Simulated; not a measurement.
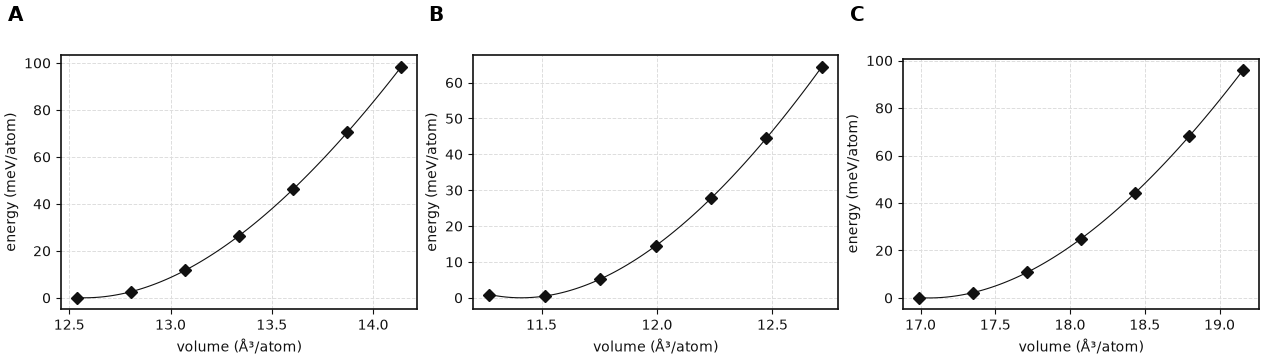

Each panel shows the energy against volume for one of these solids: Cu, Cmcm (No. 63); CuPd, Pm-3m (No. 221); TiO₂, R-3m (No. 166).

Calculation: all-electron LAPW DFT, no spin polarisation; energies at scaled volumes of the given cell, shape and fractions fixed, counted from the fit's minimum, third-order Birch-Murnaghan fit. Level: LDA.

Question: Which panel belongs to which solid?

Answer: A is CuPd (energy from 0.07 meV/atom to 98.36 meV/atom, V0 12.58 Å³/atom, B0 207 GPa); B is Cu (energy from 0.49 meV/atom to 64.38 meV/atom, V0 11.41 Å³/atom, B0 173 GPa); C is TiO₂ (energy from 0.12 meV/atom to 96.05 meV/atom, V0 17.06 Å³/atom, B0 146 GPa).

For Cu, limits of the calculation: the atomic fractions, and in a volume scan the shape, are frozen while scaling, which makes layered, chain and framework solids too stiff.

For CuPd, limits of the calculation: the fit and the printed pressures may not fully agree, or the minimum may lie near the end of the range.

For TiO₂, limits of the calculation: the fit and the printed pressures may not fully agree, or the minimum may lie near the end of the range; the atomic fractions, and in a volume scan the shape, are frozen while scaling, which makes layered, chain and framework solids too stiff.

Time and hardware: 3 timed runs behind this (LDA equation of state; inputs of 2 to 3 atoms) took 51 s to 13 min of wall time each, on 1 to 2 threads of Intel Xeon 6975P-C (Granite Rapids) or Intel Xeon at 2.5 GHz (Skylake/Cascade Lake). The hosts were shared, so the times are rough. The program was a development build.
